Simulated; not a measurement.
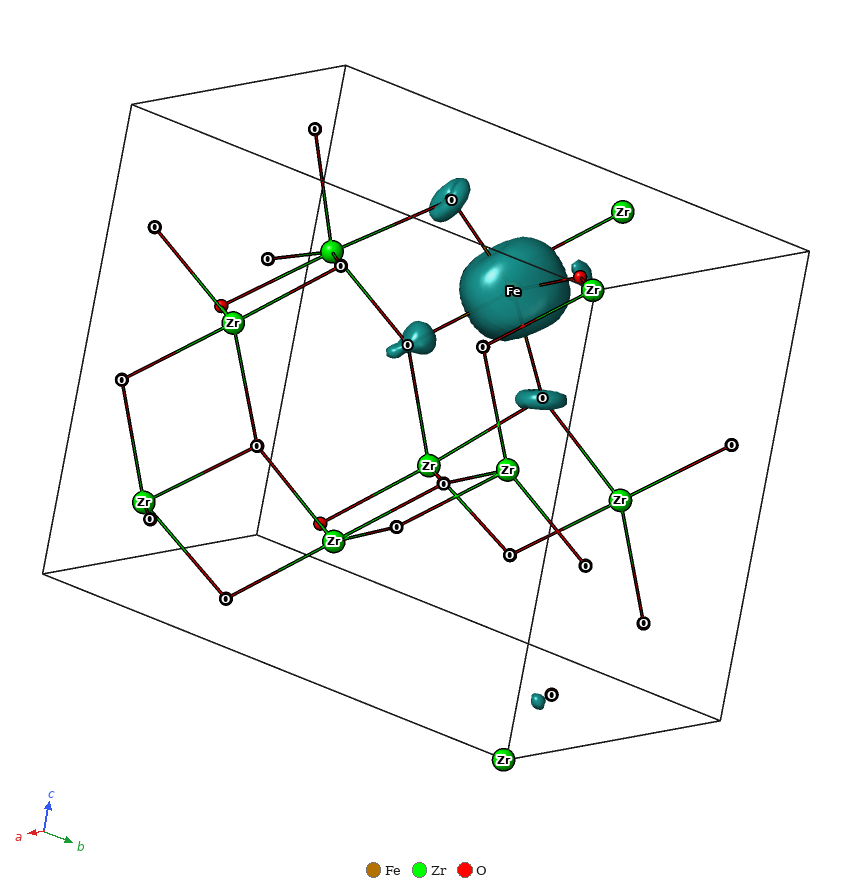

*Zr₉FeO₂₀ (cell with a defect). Isosurfaces of the spin density (up minus down) at +0.15 (teal) and −0.15 e/Å³ (pink), seen at an oblique angle. Sticks mark near contacts.*

Spin-polarised.

All numbers below come from DFT PBE, scalar-relativistic, plane waves, PAW.

```
Fe Zr O
1.0
    -2.01560   -6.04680   -5.38020
     6.04680   -2.01560    5.38020
    -6.04680    2.01560    5.38020
Fe Zr O
1 9 20
Direct
  0.39980 0.58695 0.78613
  0.20430 0.80068 0.40749
  0.98549 0.98858 0.99459
  0.59531 0.40379 0.19537
  0.81413 0.20973 0.60209
  0.50471 0.25242 0.74514
  0.29486 0.44104 0.34669
  0.11133 0.65719 0.95732
  0.68825 0.04657 0.14481
  0.89979 0.85101 0.55019
  0.39971 0.39634 0.59554
  0.19945 0.59820 0.21023
  0.99332 0.79385 0.79759
  0.60010 0.21135 0.99770
  0.80626 0.00487 0.39950
  0.80935 0.40183 0.79978
  0.59574 0.60191 0.39737
  0.39977 0.81752 0.01667
  0.99018 0.19104 0.19137
  0.20382 0.00222 0.60514
  0.49403 0.46816 0.94082
  0.30558 0.64745 0.57313
  0.09999 0.85055 0.15641
  0.69963 0.25704 0.34954
  0.89983 0.05149 0.75067
  0.50458 0.05111 0.54950
  0.29502 0.24553 0.14554
  0.12242 0.45797 0.75264
  0.67716 0.83081 0.93451
  0.89979 0.65009 0.34929
```

Describe the spin distribution.

The spin density sits on Fe: +3.0 μB in one cell of 30 atoms, with smaller moments on other sites: O (up to +0.12 μB): a single local moment. The cell of the calculation (30 atoms) carries 4.0 μB of net spin moment. Only one sign reaches the isovalue.

Run time: the PBE relaxation behind this (30 atoms in its input) took 5 min of wall time on 4 threads of Intel Xeon Platinum 8488C (Sapphire Rapids), with a peak memory of 1.8 GiB. Launch command: `dft run input.yaml --threads 4 --pin off --max-ram 10240MiB --backend cpu --events-out ev --progress --plain --runs-dir out`. The host was shared with other jobs. The program was a development build.
